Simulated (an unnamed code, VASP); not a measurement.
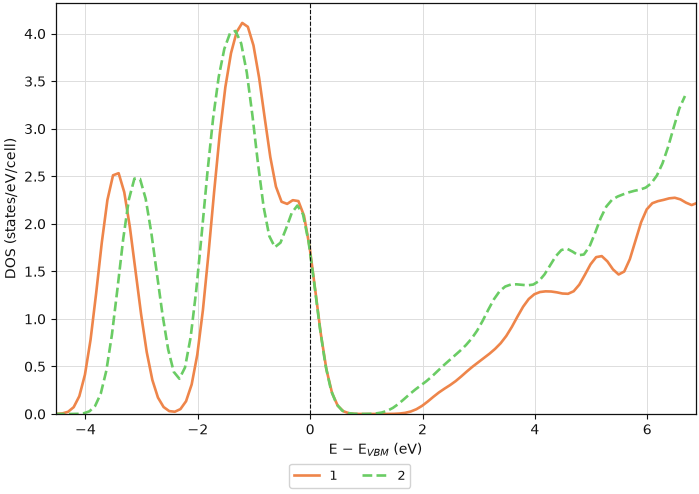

Total densities of states of BaC2, space group I4/mmm, 3 atoms in the primitive cell (a = 4.407 Å, c = 7.269 Å (tetragonal axes)), by two methods on the same cell. The DOS curves are built from the levels of the k mesh with Gaussians 0.55 eV wide, which also blur the band edges; ripples of that width can come from the mesh. Each is counted from its own valence-band top.

**Which curve is which? The methods: LAK (VASP), PBEsol (unnamed code).**

1 is LAK (VASP); 2 is PBEsol (unnamed code). LAK (VASP) gives a gap of 2.00 eV and PBEsol (unnamed code) gives a gap of 1.55 eV.

Settings. LAK (VASP): VASP PAW PBE potentials, release 64 (Ba_sv, C), no spin polarisation, no spin-orbit coupling, 9×9×9 k mesh, 520 eV cutoff, Fermi-Dirac smearing of 0.05 eV (VASP 6.6.1). PBEsol (unnamed code): unnamed-code PAW, no spin polarisation, no spin-orbit coupling, 9×9×9 k mesh, 420 eV cutoff, Fermi-Dirac smearing of 0.05 eV (unnamed code).

Gaps are the smallest over all k points computed. The two runs differ in program as well. Spin-orbit coupling is left out, which matters for Ba. The PAW data sets were made with another functional. The cell comes from a database of computed structures, and whether it is the stable form of this composition wasn't checked. LDA, GGA and most meta-GGA functionals understate gaps.

Cost of the runs:

|  | VASP | unnamed code |
| --- | --- | --- |
| wall time | not given | 13 s |
| run on | 1 core | 1 thread |
| processor | Intel Xeon 6975P-C (Granite Rapids) | Intel Xeon at 2.3 GHz |
| launch command | `mpirun -np 1 vasp_std > vasp.out` | `dft run input.yaml --threads 1 --pin off --max-ram 3584MiB --backend cpu --events-out ev --progress --plain --runs-dir out` |

Each time is that of a single run on a host shared with other jobs, which can slow it. A time includes anything else that the run computed. The unnamed code was a development build.
